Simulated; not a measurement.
The calculation's input:

```
crystal:
  lattice:
    - [2.8670626684, 0.0, 0.0]
    - [-1.4335313342, 2.4829491051, 0.0]
    - [0.0, 0.0, 4.6907149289]
  atoms:
    - { symbol: Ag, position: [0.3333333333, 0.6666666667, 0.25] }
    - { symbol: Ag, position: [0.6666666667, 0.3333333333, 0.75] }
basis:
  ecutwfc: 420
kpoints:
  mp_grid: { grid: [24, 24, 14] }
hamiltonian:
  xc: pbesol
scf:
  occupations: { method: gaussian, width: 0.15 }
output:
  forces: true
  stress: true
  eigenvalues: true
  write_density: true
  write_potential: true
  elf: true
  volumetric_format: npy
```

Launched as:

```sh
dft run input.yaml --threads 2 --pin off --max-ram 5120MiB --backend cpu --events-out ev --progress --plain --runs-dir out
```

Below, planes, directions and counts refer to the conventional cell (a = 2.87 Å, b = 2.87 Å, c = 4.69 Å, α = 90.00°, β = 90.00°, γ = 120.00°).

Space group P6₃/mmc.

These are results of DFT PBEsol, scalar-relativistic, plane waves, PAW, not measurements.

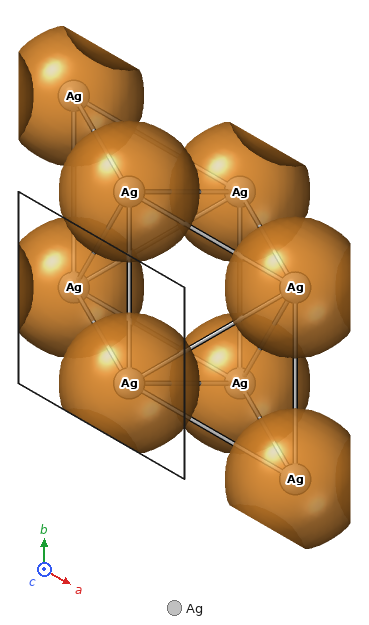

Ag. Isosurface of the valence pseudo-density at 0.5 e/Å³ (orange), seen along the c axis. Sticks mark near contacts.

> How is the density connected at this value?

At this value the density breaks into separate islands; it holds about 85 % of the electrons treated as valence (semicore included). It bridges none of the near contacts. It is pinched off along the sampled Ag–Ag (2.87 Å) contacts. On the grid the lowest density along these lines, outside the cores, is 0.22 e/Å³ (Ag–Ag, 2.87 Å).
